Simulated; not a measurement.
# Hg: single points about a listed cell

Aim: see how energy, forces, stress and gap of Hg answer to random distortions, swapped elements, distortions that keep the symmetry. Nothing is relaxed unless a step says so.

Program: an electronic-structure code. Level of theory: DFT PBE, scalar-relativistic, plane waves, PAW. These are calculated values, not measurements.

1 further run of the same task is left out (set aside as unsound or not needed).

## 1. The structure to begin with

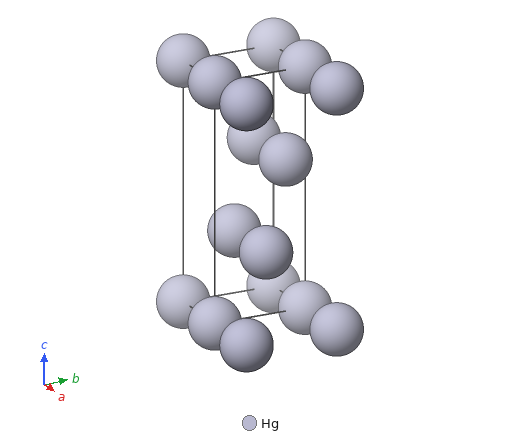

Start, viewed slightly off an axis; mercury light grey. 2×1×1 cells are drawn. Atoms on the faces are drawn again on the opposite ones. The cell drawn here is the conventional one.

Structure file:

```
Hg
1.0
     1.73000    0.99882    2.23400
    -1.73000    0.99882    2.23400
     0.00000   -1.99763    2.23400
Hg
1
Direct
  0.00000 0.00000 0.00000
```

The structure comes from the Crystallography Open Database.

## 2. Substitution of an element, cell strained: Hg → Zn, first probe

The change: Zn takes all sites of Hg, and lengths are scaled by 0.955 as a first guess of the size; strain xx, yy, zz, yz, xz, xy = -1.5, -1.5, -7.5, +0.0, +0.0, +0.0 %.

input.yaml

```yaml
crystal:
  lattice:
    - [1.6268413145, 0.9392572709, 1.9728403227]
    - [-1.6268413145, 0.9392572709, 1.9728403227]
    - [0.0, -1.8785145417, 1.9728403227]
  atoms:
    - { symbol: Zn, position: [0.0, 0.0, 0.0] }
basis:
  ecutwfc: 420
kpoints:
  mp_grid: { grid: [9, 9, 9] }
hamiltonian:
  xc: pbe
scf:
  occupations: { method: gaussian, width: 0.1 }
output:
  forces: true
  stress: true
  eigenvalues: true
```

Launch:

```console
dft run input.yaml --threads 1 --pin off --max-ram 1331MiB --backend cpu --events-out ev --progress --plain --runs-dir out
```

The program printed (excerpt; [...] marks lines left out):

```text
[...]
SCF converged after 7 iterations
Free energy (F): -3318.902580 eV
[...]
E sigma→0 (E₀):  -3318.901425 eV
Entropy (-TS):   -0.002310 eV (-2.310 meV/atom)
Fermi energy:    8.462555 eV
[...]
--- Forces (eV/Å), atoms counted from 1 ---
  atom   1  Zn     0.00000000     0.00000000    -0.00000000
[...]
--- Stress (GPa, compression-positive) ---
       -7.462241      -0.000000       0.000000
        0.000000      -7.462241       0.000000
       -0.000000       0.000000       1.281238
  P = ⅓ Tr σ = -4.5477 GPa (-45.477 kbar)
--- Band table (eV; the first three rows and the last of 85) ---
  k-point 0: bands = ["-0.4791", "0.9945", "0.9945", "1.6931", "1.7157", "1.7157", "21.8194", "21.8194", "22.6488", "24.8609"]
[...]
```

Run time: 2.5 s. Hardware: 1 thread of an x86-64 CPU, shared host; peak memory 0.3 GiB.

## 3. One element swapped, cell strained: Hg → Zn

input.yaml: that of step 2 with these lines changed.

```diff
@@ -10,3 +10,3 @@
 kpoints:
-  mp_grid: { grid: [9, 9, 9] }
+  mp_grid: { grid: [18, 18, 18] }
 hamiltonian:
@@ -19 +19,2 @@
   eigenvalues: true
+  populations: true
```

Launch:

```console
dft run input.yaml --threads 1 --pin off --max-ram 1331MiB --backend cpu --events-out ev --progress --plain --runs-dir out
```

The program printed (excerpt; [...] marks lines left out):

```text
Warning: RAYON_NUM_THREADS=1 ignored (pool sized by the plan → 1); use --threads N
[...]
Pseudopotentials: kind: paw
Pseudopotential: Zn, paw, valence charge 12, recommended cutoff 420 eV (normal), Zn.paw
Functional definition: PBE
[...]
Crystal: 1 atoms, lattice volume = 18.087 Å³
Basis set: ecut = 420 eV, 361 PW (Γ), exchange–correlation on 40×40×40 points (8 copies of the dense FFT grid, shifted against one another)
Bands: 10, of which v1, the nominal top of the filled ones, is band 6 counted from 1 (5 counted from 0)
Symmetry: 12 space group operations
Space group: R-3m (ITA 166), of the structure as read, at distance tolerance 2.6e-5 Å
k-points: 580 of 5832
[...]
SCF iter   1: F=—  HF=-3318.897736 eV  |F-HF|=—  |Δ(HF+E_count)|=         —  Δρ=3.16e-3  dr2=1.04e-3  ethr=1.77e-3  ⟨swp⟩=5.2  Hψ=37269  notcnv=0
[...]
SCF iter   6: F=-3318.897366 eV  HF=-3318.897366 eV  |F-HF|=5.90e-9  |Δ(HF+E_count)|=   1.47e-8  Δρ=7.53e-6  dr2=5.66e-9  ethr=8.24e-11  ⟨swp⟩=2.2  Hψ=20700  notcnv=0
[...]
SCF converged after 6 iterations
Free energy (F): -3318.897366 eV
[...]
E sigma→0 (E₀):  -3318.896547 eV
Entropy (-TS):   -0.001637 eV (-1.637 meV/atom)
Fermi energy:    8.461230 eV
[...]
--- Forces (eV/Å), atoms counted from 1 ---
  atom   1  Zn     0.00000000     0.00000000    -0.00000000
[...]
--- Stress (GPa, compression-positive) ---
       -5.806048      -0.000000       0.000000
       -0.000000      -5.806048       0.000000
        0.000000       0.000000      -1.292853
  P = ⅓ Tr σ = -4.3016 GPa (-43.016 kbar)
--- Band table (eV; the first three rows and the last of 580) ---
  k-point 0: bands = ["-0.4780", "0.9969", "0.9969", "1.6940", "1.7195", "1.7195", "21.8206", "21.8206", "22.6498", "24.8618"]
[...]
--- Löwdin populations: 1 site ---
  site symbol       q [e]
     0     Zn     11.5508
  spilling = 0.037436 (of n_electrons = 12.000000)
```

Wall time 17 s (1 thread of an x86-64 CPU, shared host); peak memory 0.4 GiB.

Per atom:

```csv
atom,Löwdin electrons
Zn1,11.55
```

The Löwdin counts miss 0.45 of the 12 electrons, which the atomic orbitals do not span, so they are no charges.

## 4. A distortion that keeps the symmetry

The change: strain xx, yy, zz, yz, xz, xy = -3.6, -3.6, +2.4, +0.0, +0.0, +0.0 %.

input.yaml

```yaml
crystal:
  lattice:
    - [1.6668900387, 0.9623794126, 2.28654368]
    - [-1.6668900387, 0.9623794126, 2.28654368]
    - [0.0, -1.9247588251, 2.28654368]
  atoms:
    - { symbol: Hg, position: [0.0, 0.0, 0.0] }
basis:
  ecutwfc: 420
kpoints:
  mp_grid: { grid: [15, 15, 15] }
hamiltonian:
  xc: pbe
scf:
  occupations: { method: gaussian, width: 0.1 }
output:
  forces: true
  stress: true
  eigenvalues: true
```

Launch:

```console
dft run input.yaml --threads 1 --pin off --max-ram 1331MiB --backend cpu --events-out ev --progress --plain --runs-dir out
```

The program printed (excerpt; [...] marks lines left out):

```text
Warning: RAYON_NUM_THREADS=1 ignored (pool sized by the plan → 1); use --threads N
[...]
[... 1 set-up line as earlier in the session ...]
Pseudopotential: Hg, paw, valence charge 20, recommended cutoff 420 eV (normal), Hg.paw
[... 1 set-up line as earlier in the session ...]
[...]
Crystal: 1 atoms, lattice volume = 22.008 Å³
Basis set: ecut = 420 eV, 427 PW (Γ), exchange–correlation on 40×40×40 points (8 copies of the dense FFT grid, shifted against one another)
Bands: 14, of which v1, the nominal top of the filled ones, is band 10 counted from 1 (9 counted from 0)
[... 1 set-up line as earlier in the session ...]
Space group: R-3m (ITA 166), of the structure as read, at distance tolerance 2.8e-5 Å
k-points: 344 of 3375
[...]
SCF iter   1: F=—  HF=-13813.315433 eV  |F-HF|=—  |Δ(HF+E_count)|=         —  Δρ=1.15e-3  dr2=2.27e-4  ethr=1.77e-3  ⟨swp⟩=4.9  Hψ=24388  notcnv=0
[...]
SCF iter   6: F=-13813.315846 eV  HF=-13813.315846 eV  |F-HF|=5.71e-10  |Δ(HF+E_count)|=   6.66e-9  Δρ=1.96e-6  dr2=8.53e-10  ethr=1.34e-10  ⟨swp⟩=2.2  Hψ=15452  notcnv=0
[...]
SCF converged after 6 iterations
Free energy (F): -13813.315846 eV
[...]
E sigma→0 (E₀):  -13813.315014 eV
Entropy (-TS):   -0.001665 eV (-1.665 meV/atom)
Fermi energy:    16.392177 eV
[...]
--- Forces (eV/Å), atoms counted from 1 ---
  atom   1  Hg     0.00000000     0.00000000     0.00000000
[...]
--- Stress (GPa, compression-positive) ---
        8.389739      -0.000000       0.000000
        0.000000       8.389739       0.000000
        0.000000       0.000000       9.318889
  P = ⅓ Tr σ = 8.6995 GPa (86.995 kbar)
--- Band table (eV; the first three rows and the last of 344) ---
  k-point 0: bands = ["-98.6793", "-47.1010", "-47.0958", "-47.0958", "6.6256", "8.5509", "8.5509", "9.5964", "9.9005", "9.9005", "28.4918", "29.6080", "29.6080", "34.5807"]
[...]
```

It took 9.7 s on 1 thread of an x86-64 CPU, shared host; peak memory 0.39 GiB.

## 5. Changing settings: dispersion d4, mixing.algorithm anderson, mixing.beta 0.5

input.yaml: that of step 4 with these lines changed.

```diff
@@ -13,7 +13,9 @@
   xc: pbe
+  dispersion: d4
 scf:
   occupations: { method: gaussian, width: 0.1 }
+  mixing: { algorithm: anderson, beta: 0.5 }
 output:
   forces: true
+  eigenvalues: true
   stress: true
-  eigenvalues: true
```

Launch:

```console
dft run input.yaml --threads 1 --pin off --max-ram 1331MiB --backend cpu --events-out ev --progress --plain --runs-dir out
```

The program printed (excerpt; [...] marks lines left out):

```text
Warning: RAYON_NUM_THREADS=1 ignored (pool sized by the plan → 1); use --threads N
[...]
[... 3 set-up lines as earlier in the session ...]
[...]
Crystal: 1 atoms, lattice volume = 22.008 Å³
Basis set: ecut = 420 eV, 427 PW (Γ), exchange–correlation on 40×40×40 points (8 copies of the dense FFT grid, shifted against one another)
Bands: 14, of which v1, the nominal top of the filled ones, is band 10 counted from 1 (9 counted from 0)
[... 2 set-up lines as earlier in the session ...]
k-points: 344 of 3375
[...]
SCF iter   1: F=—  HF=-13813.798484 eV  |F-HF|=—  |Δ(HF+E_count)|=         —  Δρ=1.15e-3  dr2=2.27e-4  ethr=1.77e-3  ⟨swp⟩=4.9  Hψ=24388  notcnv=0
[...]
SCF iter   5: F=-13813.798897 eV  HF=-13813.798897 eV  |F-HF|=1.31e-8  |Δ(HF+E_count)|=   1.45e-8  Δρ=1.17e-5  dr2=1.30e-8  ethr=5.00e-10  ⟨swp⟩=5.0  Hψ=20693  notcnv=0
[...]
SCF converged after 5 iterations
Stability not checked: this state was not tested for a lower state beside it, because the mixer in use, unlike msr1, does not test its closes by its own steps (another_mixer; see scf.mixing.algorithm and scf.lower_state_search)
Free energy (F): -13813.798897 eV
[...]
E sigma→0 (E₀):  -13813.798064 eV
Entropy (-TS):   -0.001665 eV (-1.665 meV/atom)
Fermi energy:    16.392205 eV
[...]
--- Forces (eV/Å), atoms counted from 1 ---
  atom   1  Hg     0.00000000    -0.00000000     0.00000000
[...]
--- Stress (GPa, compression-positive) ---
        5.133717       0.000000       0.000000
       -0.000000       5.133717       0.000000
        0.000000       0.000000       5.911907
  P = ⅓ Tr σ = 5.3931 GPa (53.931 kbar)
--- Band table (eV; the first three rows and the last of 344) ---
  k-point 0: bands = ["-98.6791", "-47.1008", "-47.0957", "-47.0957", "6.6256", "8.5510", "8.5510", "9.5965", "9.9006", "9.9006", "28.4918", "29.6080", "29.6080", "34.5805"]
[...]
```

Wall time 9.5 s (1 thread of an x86-64 CPU, shared host); peak memory 0.38 GiB.

```csv
run,ending,energy change,pressure (GPa),gap (eV),force (eV/Å),cycles,time
step 4,converged,0,8.7,0.00,0.00,6,9.7 s
variant,converged,-483.1 meV/atom (offset of the dispersion model),5.4,0.00,0.00,5,9.5 s
```

Changing the dispersion term and mixing moves the energy by -483.1 meV/atom, and the pressure goes from 8.7 to 5.4 GPa. The dispersion term adds attraction between atoms and pulls the pressure down. Cost: 5 SCF cycles against 6.

## 6. A random distortion, cell strained

What differs from the listed cell: strain xx, yy, zz, yz, xz, xy = -2.2, -3.2, +1.6, +2.0, -3.0, +1.0 %.

input.yaml

```yaml
crystal:
  lattice:
    - [1.6346678417, 1.0296873482, 2.2389870219]
    - [-1.7484518486, 0.994602939, 2.3427870492]
    - [-0.0872759931, -1.8873684271, 2.2296695889]
  atoms:
    - { symbol: Hg, position: [0.0, 0.0, 0.0] }
basis:
  ecutwfc: 420
kpoints:
  mp_grid: { grid: [14, 14, 14] }
hamiltonian:
  xc: pbe
scf:
  occupations: { method: gaussian, width: 0.1 }
output:
  forces: true
  stress: true
  eigenvalues: true
```

Launch:

```console
dft run input.yaml --threads 1 --pin off --max-ram 1331MiB --backend cpu --events-out ev --progress --plain --runs-dir out
```

The program printed (excerpt; [...] marks lines left out):

```text
Warning: RAYON_NUM_THREADS=1 ignored (pool sized by the plan → 1); use --threads N
[...]
[... 3 set-up lines as earlier in the session ...]
[...]
Crystal: 1 atoms, lattice volume = 22.240 Å³
Basis set: ecut = 420 eV, 441 PW (Γ), exchange–correlation on 40×48×40 points (8 copies of the dense FFT grid, shifted against one another)
Bands: 14, of which v1, the nominal top of the filled ones, is band 10 counted from 1 (9 counted from 0)
Symmetry: 2 space group operations
Space group: P-1 (ITA 2), of the structure as read, at distance tolerance 2.8e-5 Å
k-points: 1376 of 2744
[...]
SCF iter   1: F=—  HF=-13813.324618 eV  |F-HF|=—  |Δ(HF+E_count)|=         —  Δρ=1.18e-3  dr2=2.42e-4  ethr=1.77e-3  ⟨swp⟩=4.9  Hψ=97861  notcnv=0
[...]
SCF iter   6: F=-13813.325035 eV  HF=-13813.325035 eV  |F-HF|=5.09e-11  |Δ(HF+E_count)|=   1.39e-9  Δρ=1.02e-6  dr2=1.90e-10  ethr=2.02e-11  ⟨swp⟩=1.6  Hψ=57545  notcnv=0
[...]
SCF converged after 6 iterations
Free energy (F): -13813.325035 eV
[...]
E sigma→0 (E₀):  -13813.324440 eV
Entropy (-TS):   -0.001191 eV (-1.191 meV/atom)
Fermi energy:    16.159018 eV
[...]
--- Forces (eV/Å), atoms counted from 1 ---
  atom   1  Hg     0.00000000     0.00000000     0.00000000
[...]
--- Stress (GPa, compression-positive) ---
        7.282260       0.288369       0.537066
        0.288369       8.490061      -0.750770
        0.537067      -0.750770       9.476611
  P = ⅓ Tr σ = 8.4163 GPa (84.163 kbar)
--- Band table (eV; the first three rows and the last of 1376) ---
  k-point 0: bands = ["-98.8876", "-47.3084", "-47.3056", "-47.3020", "6.4748", "8.1899", "8.3955", "9.4758", "9.6202", "9.8174", "27.8812", "28.9179", "29.7996", "33.8741"]
[...]
```

Run time: 40 s. Hardware: 1 thread of an x86-64 CPU, shared host; peak memory 0.65 GiB.

## 7. One element swapped, cell strained: Hg → Cd, first probe

Against the listed cell: Cd takes all sites of Hg, and lengths are scaled by 1.055 as a first guess of the size; strain xx, yy, zz, yz, xz, xy = +3.2, +3.2, +3.2, +0.0, +0.0, +0.0 %.

input.yaml

```yaml
crystal:
  lattice:
    - [1.8820869971, 1.0866234345, 2.4303937833]
    - [-1.8820869971, 1.0866234345, 2.4303937833]
    - [0.0, -2.1732468688, 2.4303937833]
  atoms:
    - { symbol: Cd, position: [0.0, 0.0, 0.0] }
basis:
  ecutwfc: 420
kpoints:
  mp_grid: { grid: [6, 6, 6] }
hamiltonian:
  xc: pbe
scf:
  occupations: { method: gaussian, width: 0.1 }
output:
  forces: true
  stress: true
  eigenvalues: true
```

Launch:

```console
dft run input.yaml --threads 1 --pin off --max-ram 1331MiB --backend cpu --events-out ev --progress --plain --runs-dir out
```

The program printed (excerpt; [...] marks lines left out):

```text
Warning: RAYON_NUM_THREADS=1 ignored (pool sized by the plan → 1); use --threads N
[...]
[... 1 set-up line as earlier in the session ...]
Pseudopotential: Cd, paw, valence charge 20, recommended cutoff 420 eV (normal), Cd.paw
[... 1 set-up line as earlier in the session ...]
[...]
Crystal: 1 atoms, lattice volume = 29.823 Å³
Basis set: ecut = 420 eV, 603 PW (Γ), exchange–correlation on 48×48×48 points (8 copies of the dense FFT grid, shifted against one another)
Bands: 14, of which v1, the nominal top of the filled ones, is band 10 counted from 1 (9 counted from 0)
[... 1 set-up line as earlier in the session ...]
Space group: R-3m (ITA 166), of the structure as read, at distance tolerance 3.1e-5 Å
k-points: 32 of 216
[...]
SCF iter   1: F=—  HF=-8254.332063 eV  |F-HF|=—  |Δ(HF+E_count)|=         —  Δρ=7.03e-4  dr2=1.22e-4  ethr=1.77e-3  ⟨swp⟩=5.7  Hψ=2270  notcnv=0
[...]
SCF iter   6: F=-8254.332314 eV  HF=-8254.332314 eV  |F-HF|=1.75e-9  |Δ(HF+E_count)|=   2.02e-8  Δρ=3.02e-6  dr2=2.23e-9  ethr=4.07e-10  ⟨swp⟩=2.1  Hψ=1531  notcnv=0
[...]
SCF converged after 6 iterations
Free energy (F): -8254.332314 eV
[...]
E sigma→0 (E₀):  -8254.329900 eV
Entropy (-TS):   -0.004827 eV (-4.827 meV/atom)
Fermi energy:    9.404667 eV
[...]
--- Forces (eV/Å), atoms counted from 1 ---
  atom   1  Cd     0.00000000     0.00000000     0.00000000
[...]
--- Stress (GPa, compression-positive) ---
       -4.474859      -0.000000       0.000000
       -0.000000      -4.474859      -0.000000
        0.000000      -0.000000      -5.382747
  P = ⅓ Tr σ = -4.7775 GPa (-47.775 kbar)
--- Band table (eV; the first three rows and the last of 32) ---
  k-point 0: bands = ["-93.1517", "-54.2014", "-54.2014", "-54.1935", "0.6395", "0.6395", "1.0991", "1.1677", "1.1677", "2.6389", "19.5971", "19.5971", "20.0649", "22.9805"]
[...]
```

Wall time 1.8 s (1 thread of an x86-64 CPU, shared host); peak memory 0.29 GiB.

## 8. Substitution of an element, cell strained: Hg → Cd

input.yaml: that of step 7 with these lines changed.

```diff
@@ -10,3 +10,3 @@
 kpoints:
-  mp_grid: { grid: [6, 6, 6] }
+  mp_grid: { grid: [15, 15, 15] }
 hamiltonian:
```

Launch:

```console
dft run input.yaml --threads 1 --pin off --max-ram 1331MiB --backend cpu --events-out ev --progress --plain --runs-dir out
```

The program printed (excerpt; [...] marks lines left out):

```text
Warning: RAYON_NUM_THREADS=1 ignored (pool sized by the plan → 1); use --threads N
[...]
[... 3 set-up lines as earlier in the session ...]
[...]
Crystal: 1 atoms, lattice volume = 29.823 Å³
Basis set: ecut = 420 eV, 603 PW (Γ), exchange–correlation on 48×48×48 points (8 copies of the dense FFT grid, shifted against one another)
Bands: 14, of which v1, the nominal top of the filled ones, is band 10 counted from 1 (9 counted from 0)
[... 2 set-up lines as earlier in the session ...]
k-points: 344 of 3375
[...]
SCF iter   1: F=—  HF=-8254.320207 eV  |F-HF|=—  |Δ(HF+E_count)|=         —  Δρ=4.29e-4  dr2=2.75e-5  ethr=1.77e-3  ⟨swp⟩=5.7  Hψ=24510  notcnv=0
[...]
SCF iter   6: F=-8254.320450 eV  HF=-8254.320450 eV  |F-HF|=5.22e-10  |Δ(HF+E_count)|=  3.42e-10  Δρ=1.60e-6  dr2=8.46e-10  ethr=4.32e-11  ⟨swp⟩=2.1  Hψ=14638  notcnv=0
[...]
SCF converged after 6 iterations
Free energy (F): -8254.320450 eV
[...]
E sigma→0 (E₀):  -8254.319202 eV
Entropy (-TS):   -0.002496 eV (-2.496 meV/atom)
Fermi energy:    9.404444 eV
[...]
--- Forces (eV/Å), atoms counted from 1 ---
  atom   1  Cd    -0.00000000     0.00000000    -0.00000000
[...]
--- Stress (GPa, compression-positive) ---
       -4.135297      -0.000000       0.000000
       -0.000000      -4.135297      -0.000000
        0.000000      -0.000000      -4.728636
  P = ⅓ Tr σ = -4.3331 GPa (-43.331 kbar)
--- Band table (eV; the first three rows and the last of 344) ---
  k-point 0: bands = ["-93.1350", "-54.1852", "-54.1852", "-54.1766", "0.6534", "0.6534", "1.1127", "1.1820", "1.1820", "2.6430", "19.6006", "19.6006", "20.0682", "22.9860"]
[...]
```

It took 12 s on 1 thread of an x86-64 CPU, shared host; peak memory 0.42 GiB.

## 9. Results

| step | case | energy (meV/atom) | pressure (GPa) | largest force (eV/Å) | gap on the mesh (eV) |
| --- | --- | --- | --- | --- | --- |
| 3 | one element swapped, cell strained: Hg → Zn | n/a | -4.3 | 0.00 | 0.00 |
| 4 | a distortion that keeps the symmetry | +0.0 | 8.7 | 0.00 | 0.00 |
| 6 | a random distortion, cell strained | -9.4* | 8.4 | 0.00 | 0.00 |
| 8 | substitution of an element, cell strained: Hg → Cd | n/a | -4.3 | 0.00 | 0.00 |

Energies are counted from step 4, with the smearing taken to zero; a star marks another k mesh, which can shift energies by itself, so starred rows don't rank against the others. Other atoms or functionals have another zero of energy (n/a). A gap of 0.00 means none on the mesh at this level.

What this shows: With one atom in the cell, moving it shifts the whole crystal, so no force arises from that. The distorted cells of the listed formula and level show no gap on the mesh. Spin-orbit coupling is left out for Hg.
